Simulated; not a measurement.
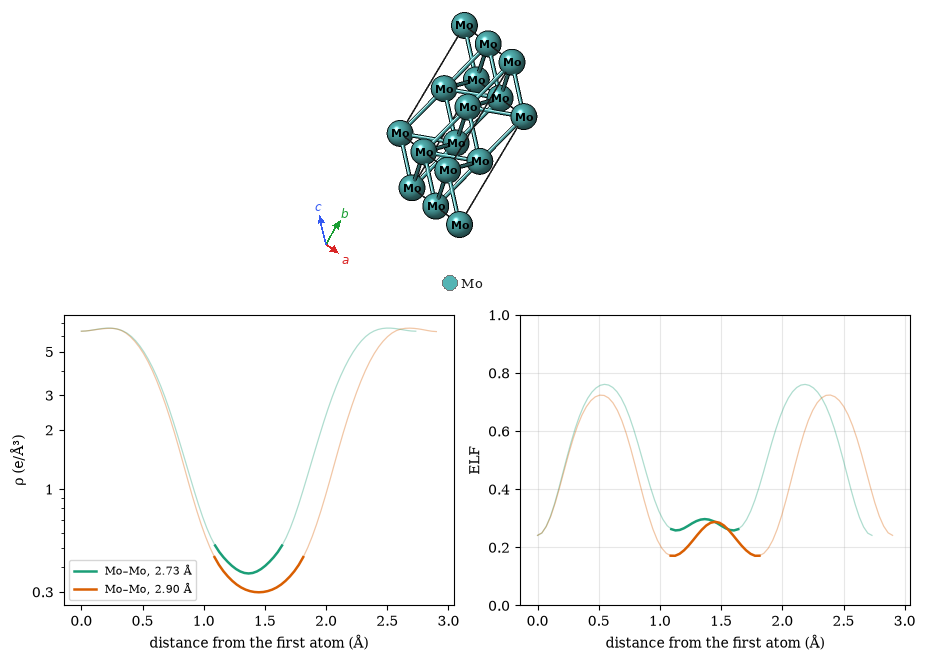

*Mo. Valence pseudo-density and ELF along straight lines between neighbouring atoms. Thin, pale parts lie inside the atomic spheres. The structure is drawn too.*

Space group Immm; a cell that goes back to a database of computed crystals (as listed there, or changed since), not necessarily the ambient phase; computed pressure about 6 GPa in this cell; computed without spin polarisation.

These are results of DFT PBE, scalar-relativistic, plane waves, PAW, not measurements.

Core electrons are frozen (PAW), and the valence fields are smoothed inside the atomic spheres.

Q: Compare the contacts.

A: Mo–Mo (2.73 Å): ρ is about 0.37 e/Å³ halfway; the ELF is about 0.30 at the midpoint; no localised pair shows between them.
Mo–Mo (2.90 Å): ρ is about 0.3 e/Å³ halfway; the ELF is about 0.30 at the midpoint; no localised pair shows between them.

Cost: the PBE cell relaxation behind this (4 atoms in its input) needed 53 s of wall time on 8 threads of AMD EPYC (Zen 3), with a peak memory of 0.96 GiB. The host was shared with other jobs. The program was a development build.
